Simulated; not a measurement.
# Run report: Si, field-gradient calculation

The run: field-gradient calculation of Si (2 atoms in the cell). Method and program: DFT, PBE, PAW with the program's default frozen-core files, scalar-relativistic, no spin polarisation.

The structure derives from an entry of the Crystallography Open Database. Its volume is 1.06 times that of the source entry. It belongs to a series of runs on one base structure; here: volume scaled by 1.06, PAW files. Figures and captions count atoms from 1; the log counts them from 0 in places.

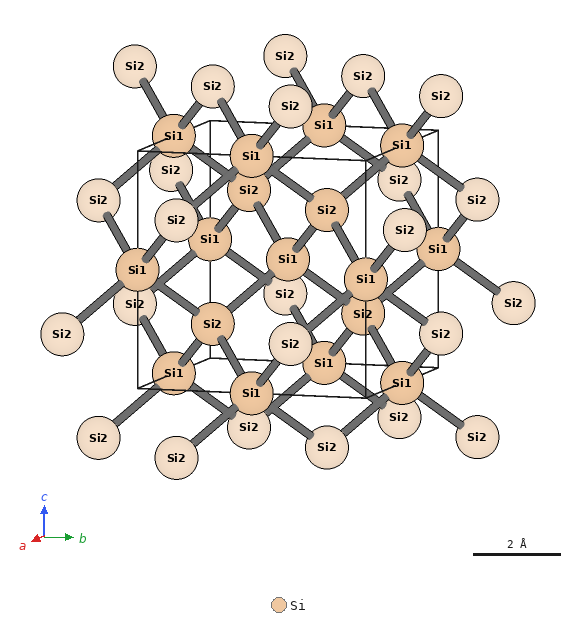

Figure 1. The structure (ball-and-stick view of the cell 4 times as large as that of the calculation, set on its symmetry axes, seen slightly off an axis; neighbours outside the cell are drawn fainter; atoms are numbered from 1 in the order of the input). Near neighbours in the crystal (not all of them lie inside the picture): Si has 4 Si at 2.40 Å.

Summary

| quantity | value |
| --- | --- |
| outcome | converged |
| space group (tolerance 0.01 Å) | Fd-3m (227) |
| electrons treated | 8 |
| free energy | −1271.6053 eV |
| Fermi energy | 5.959 eV |
| pressure | −3.01 GPa |
| field gradient V_zz (10²¹ V/m²) | zero at all sites |
| largest force (length of the vector) | under 0.001 eV/Å |
| hardware | 1 thread of an x86-64 CPU, shared host |
| wall time | 1.6 s |
| peak memory | 0.38 GiB |

Input file
```yaml
crystal:
  lattice:
    - [0.0, 2.7687280309, 2.7687280309]
    - [2.7687280309, 0.0, 2.7687280309]
    - [2.7687280309, 2.7687280309, 0.0]
  atoms:
    - { symbol: Si, position: [0.5, 0.5, 0.5] }
    - { symbol: Si, position: [0.75, 0.75, 0.75] }
kpoints:
  mp_grid: { grid: [11, 11, 11] }
scf:
  occupations: { method: fermi_dirac, width: 0.08 }
hamiltonian:
  xc: pbe
  pseudopotentials: { kind: paw }
output:
  forces: true
  stress: true
  eigenvalues: true
  efg: { contact_densities: true }
  write_density: true
  write_potential: true
  elf: true
  volumetric_format: npy
```

Command:
```bash
dft run input.yaml --threads 1 --pin off --max-ram 2048MiB --backend cpu --events-out ev --progress --plain --runs-dir out
```

Log
```
Engine: dft, x86_64-unknown-linux-gnu
Pseudopotentials: kind: paw
Pseudopotential: Si, paw, valence charge 4, recommended cutoff 420 eV (normal), Si.paw
Functional definition: PBE
  parameter kappa = 0.804
  parameter beta = 0.06672455060314922
  exchange = pbe_x(kappa = kappa, mu = beta*pi^2/3)
  correlation = pbe_c(beta = beta)
Crystal: 2 atoms, lattice volume = 42.449 Å³
Basis set: ecut = 420 eV, 869 PW (Γ), exchange–correlation on 54×54×54 points (8 copies of the dense FFT grid, shifted against one another)
Bands: 8, of which v1, the nominal top of the filled ones, is band 4 counted from 1 (3 counted from 0)
Symmetry: 48 space group operations
Space group: Fd-3m (ITA 227), of the structure as read, at distance tolerance 3.5e-5 Å
k-points: 56 of 1331
Non-local potential: Si, projectors of the file, l = 0: 2, l = 1: 2, l = 2: 2
PAW form: soft (Blöchl's): semilocal exchange-correlation on the pseudo side does not see the compensation charge
PAW one-centre angular grid: Si, 110 points (default); XC on 64 Gauss nodes
Initial density: superposition of atomic densities (neutral atoms: chi_scale 0, normalization atom), corrected by the library's trained network
Initial wavefunctions: pseudopotential atomic-orbital guess
Functional: x = pbe(κ = 0.804, μ = 0.2195149727645171), c = pbe(β = 0.06672455060314922)
SCF iter   1: F=—  HF=-1271.605013 eV  |F-HF|=—  |Δ(HF+E_count)|=         —  Δρ=1.62e-3  dr2=9.57e-4  ethr=1.77e-3  ⟨swp⟩=5.7  Hψ=3880  notcnv=0
preconditioner: auto → none  [insulator: Δε(μ)=0.695 eV  Ē_g=9.195 eV  σ=0.080 eV  W_gap=0.97  n_scr=8 (ndim 8)  ℏωp=16.1 eV  f_vac=0.000  D(μ)=0.00/eV (n_scr^D=0)  ε∞_Penn≈4.1]
SCF iter   2: F=—  HF=-1271.605235 eV  |F-HF|=—  |Δ(HF+E_count)|=   2.22e-4  Δρ=6.55e-4  dr2=1.37e-4  ethr=1.20e-5  ⟨swp⟩=2.0  Hψ=1015  notcnv=0
SCF iter   3: F=—  HF=-1271.605276 eV  |F-HF|=—  |Δ(HF+E_count)|=   4.11e-5  Δρ=1.02e-4  dr2=2.96e-6  ethr=1.72e-6  ⟨swp⟩=2.0  Hψ=647  notcnv=0
SCF iter   4: F=—  HF=-1271.605268 eV  |F-HF|=—  |Δ(HF+E_count)|=   7.92e-6  Δρ=6.73e-6  dr2=8.90e-9  ethr=3.70e-8  ⟨swp⟩=2.2  Hψ=684  notcnv=0
iter 5 did not close the SCF: its close was put off for the readings that it lacked (scf_convergence_deferred on its scf_iter line)
SCF iter   5: F=-1271.605268 eV  HF=-1271.605268 eV  |F-HF|=7.07e-11  |Δ(HF+E_count)|=   1.74e-8  Δρ=3.11e-7  dr2=2.66e-11  ethr=1.11e-10  ⟨swp⟩=2.1  Hψ=668  notcnv=0
SCF iter   6: F=-1271.605268 eV  HF=-1271.605268 eV  |F-HF|=1.14e-12  |Δ(HF+E_count)|=  8.44e-11  Δρ=2.28e-8  dr2=1.88e-13  ethr=1.00e-12  ⟨swp⟩=4.1  Hψ=1920  notcnv=0
SCF 1 converged in 6 iterations: F = -1271.605268 eV  dr2 = 1.88e-13
  greatest PAW one-centre occupation: 0.631 electrons in one spin orbital (limit 2), on the Si atom at site 1 (counted from 0), in its partial waves of l = 0
```

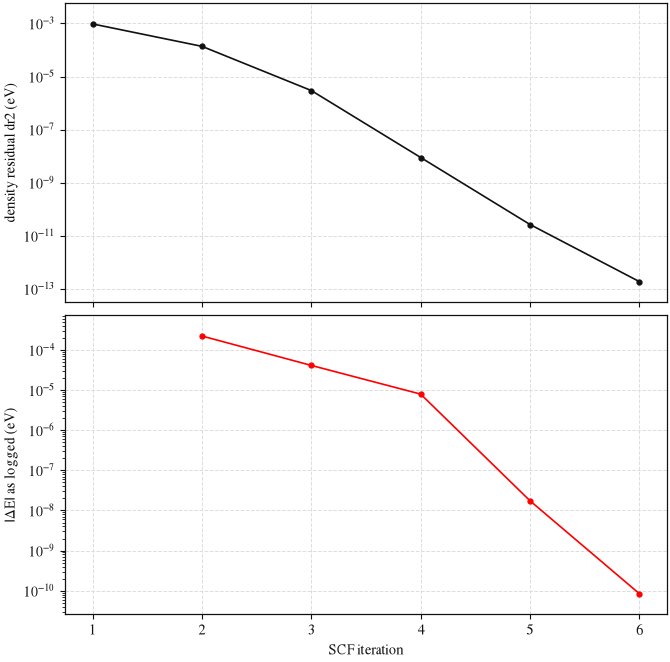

Figure 2. Convergence of the self-consistent field: density residual dr2 and size of the energy change against the SCF iteration. The residual falls at every step.

```
SCF converged after 6 iterations
Free energy (F): -1271.605268 eV
Harris-Foulkes:  -1271.605268 eV  (|F-HF|=1.14e-12)
Internal energy: -1271.605077 eV  (E = F + TS)
E sigma→0 (E₀):  -1271.605173 eV
Entropy (-TS):   -0.000191 eV (-0.095 meV/atom)
Fermi energy:    5.958727 eV
--- Per-component energies (eV) ---
  E_band       = 5.858272
  E_kinetic    = 78.972124
  E_local      = -58.398599  (includes V_loc(G=0)·N_el)
  E_nonlocal   = 51.317035
  E_hartree    = 15.622973
  E_xc         = -109.602525
  E_vxc        = -92.469682  (∫ρ·V_xc dr)
  E_paw        = -1025.390128  (= ΣΔE_a)
  E_vpaw       = -4.808567  (= ΣTr[D̂ρ^β])
  E_aug_tail   = 0.000013  (compensation charges beyond the density's cutoff)
  E_ewald      = -224.125970
  E_smearing   = -0.000191  (= −TS)
  E_closure    = 0.000000  (closes the sum)
  Σ components = -1271.605268   (vs F -1271.605268, Δ=0.00e0)
--- Forces (eV/Å), atoms counted from 1 ---
  atom   1  Si    -0.00000000     0.00000000    -0.00000000
  atom   2  Si     0.00000000    -0.00000000    -0.00000000
  max |Σ_I F_I| component: 4.86e-17 eV/Å
--- Stress (GPa, compression-positive) ---
       -3.005096      -0.000000      -0.000000
       -0.000000      -3.005096       0.000000
        0.000000       0.000000      -3.005096
  P = ⅓ Tr σ = -3.0051 GPa (-30.051 kbar)
--- PAW observables at the nuclei: V_zz in 10²¹ V/m², potentials from the cell's mean, atoms counted from 1 ---
  atom   1  Si V_zz =    +0.000000   η = 0.0000   by run symmetry: forbidden
            electrostatic potential = -1357.634127 V   contact ρ = 12811.244509 e/Å³
  atom   2  Si V_zz =    -0.000000   η = 0.0000   by run symmetry: forbidden
            electrostatic potential = -1357.634127 V   contact ρ = 12811.244509 e/Å³
--- Band table (eV; the first three rows and the last of 56) ---
  k-point 0: bands = ["-5.9381", "5.6311", "5.6311", "5.6311", "8.1666", "8.1666", "8.1666", "8.3369"]
  k-point 1: bands = ["-5.8352", "4.6417", "5.4734", "5.4734", "8.0618", "8.3991", "8.3991", "9.2655"]
  k-point 2: bands = ["-5.5307", "3.0133", "5.1489", "5.1489", "7.7205", "8.8546", "8.8546", "10.8733"]
  k-point 55: bands = ["-2.2300", "-1.5186", "1.7650", "2.4206", "8.9488", "10.2278", "10.8047", "10.8517"]
```

File rho_z.tsv
```
# z_ang	rho[e/angstrom^3]
# format = dft-planar-average/11
# lattice	0.000000000	2.768728031	2.768728031
# lattice	2.768728031	0.000000000	2.768728031
# lattice	2.768728031	2.768728031	0.000000000
# sites	2
# site	14	2.768728031	2.768728031	2.768728031
# site	14	4.153092046	4.153092046	4.153092046
0.000000	1.313384e-1
0.145021	1.223532e-1
0.290042	1.159393e-1
0.435064	1.128109e-1
0.580085	1.132626e-1
0.725106	1.172549e-1
0.870127	1.243959e-1
1.015148	1.338672e-1
1.160170	1.446776e-1
1.305191	1.564582e-1
1.450212	1.700598e-1
1.595233	1.870277e-1
1.740255	2.082429e-1
1.885276	2.328052e-1
2.030297	2.578404e-1
2.175318	2.793058e-1
2.320339	2.933368e-1
2.465361	2.973754e-1
2.610382	2.906952e-1
2.755403	2.745011e-1
2.900424	2.517506e-1
3.045445	2.264788e-1
3.190467	2.025541e-1
3.335488	1.823974e-1
3.480509	1.664042e-1
3.625530	1.533961e-1
3.770552	1.418890e-1
```

File v_z.tsv
```
# z_ang	v_es[eV]	v_tot[eV]
# format = dft-planar-average/11
# xc	pbe
# density_cutoff_ev	1680
# datasets	Si=:simpson_from_first_knot:soft
# lattice	0.000000000	2.768728031	2.768728031
# lattice	2.768728031	0.000000000	2.768728031
# lattice	2.768728031	2.768728031	0.000000000
# sites	2
# site	14	2.768728031	2.768728031	2.768728031
# site	14	4.153092046	4.153092046	4.153092046
0.000000	6.220270e0	-1.423983e0
0.145021	7.096361e0	-2.836716e-1
0.290042	7.633514e0	4.316263e-1
0.435064	7.885073e0	7.702408e-1
0.580085	7.849259e0	7.215216e-1
0.725106	7.526003e0	2.881758e-1
0.870127	6.913974e0	-5.249732e-1
1.015148	5.934365e0	-1.785361e0
1.160170	4.533366e0	-3.519973e0
1.305191	2.869372e0	-5.624567e0
1.450212	1.164357e0	-7.908693e0
1.595233	-4.181330e-1	-1.009504e1
1.740255	-1.777893e0	-1.199206e1
1.885276	-2.867891e0	-1.351637e1
2.030297	-3.777792e0	-1.471646e1
2.175318	-4.549336e0	-1.567377e1
2.320339	-5.064819e0	-1.632561e1
2.465361	-5.214245e0	-1.652220e1
2.610382	-4.967293e0	-1.619958e1
2.755403	-4.374686e0	-1.545795e1
2.900424	-3.561399e0	-1.444054e1
3.045445	-2.617500e0	-1.317001e1
3.190467	-1.463475e0	-1.155123e1
3.335488	-3.986425e-2	-9.570363e0
3.480509	1.584001e0	-7.336192e0
3.625530	3.297368e0	-5.071896e0
3.770552	4.917173e0	-3.046411e0
```

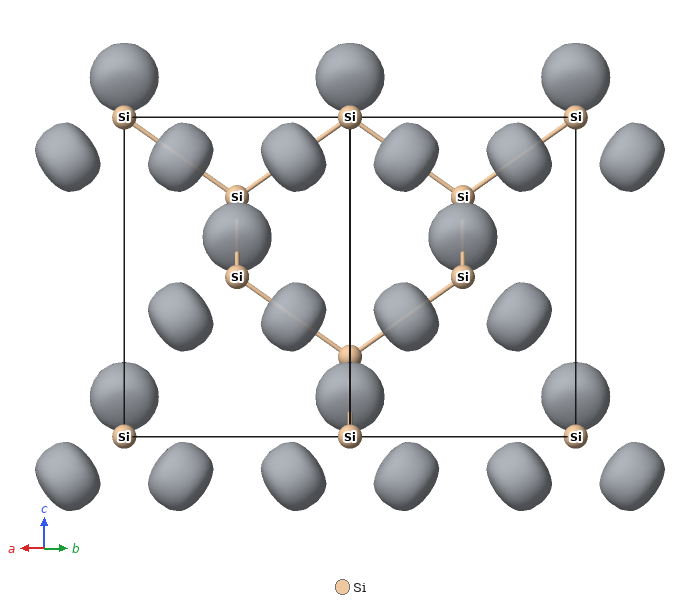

Figure 3. Isosurface of the ELF at 0.85 (grey), seen along [110]. Only the valence region is drawn (cores and ρ < 0.01 e/Å³ removed). Sticks mark near contacts. The outline is the cell set on symmetry axes. Values along some short contacts: The plotted fields are those of the smooth pseudo-waves, so they aren't physical inside the PAW spheres.

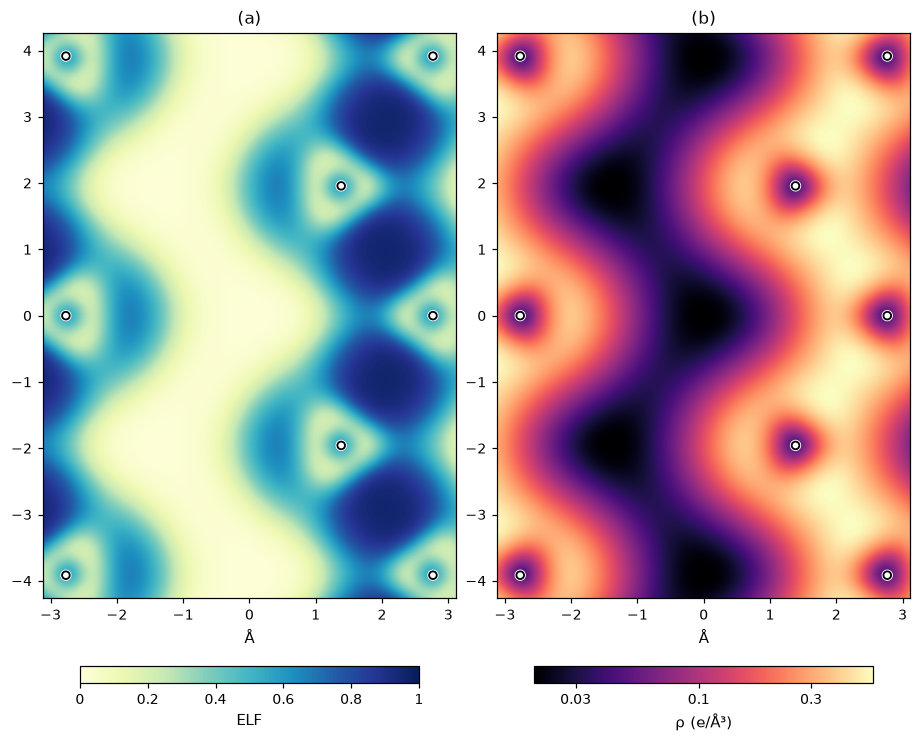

Figure 4. (a) electron localisation function; (b) valence pseudo-density on the (101) plane of the conventional cell. Circles mark the nuclei in the plane (Si). Atoms in the plane: Si. Away from the nuclei the density in this plane falls to 0.02 e/Å³ at its lowest.
